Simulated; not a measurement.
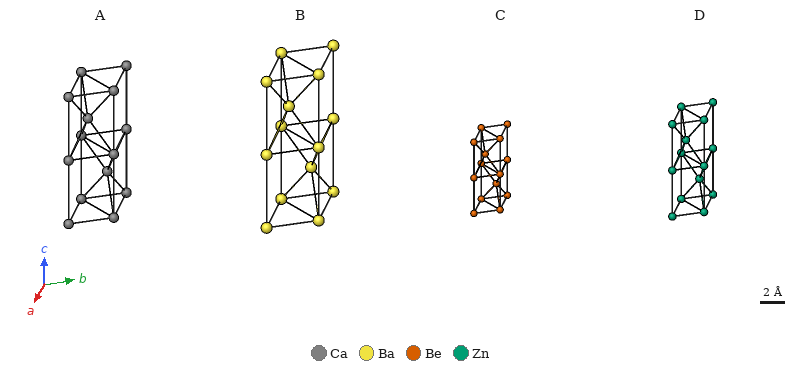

One structure type (space group P6_3/mmc for the parent) with different elements on its sites, each relaxed in cell and atoms to zero pressure (within 0.1 GPa). A ball-and-stick model of the cell of the calculation, seen from a free direction.

All numbers below come from DFT PBE, scalar-relativistic, plane waves, PAW. Set-up: plane-wave cutoff 420 eV; occupations gaussian; smearing width 0.1 eV; no spin polarisation. The k-mesh is chosen for each cell (12×12×4, 24×24×6, 18×18×6).

### Give the formulas, and rank the crystals by volume per atom, smallest first.

C = Be (7.9 Å³), D = Zn (15.1 Å³), A = Ca (42.2 Å³), B = Ba (64.5 Å³).

Timing: 4 of the runs behind this (PBE cell relaxation) took 9.2 s to 1.8 min of wall time each, on one thread of Arm Neoverse V2 or Intel Xeon 6975P-C (Granite Rapids). Shared hosts; development build.
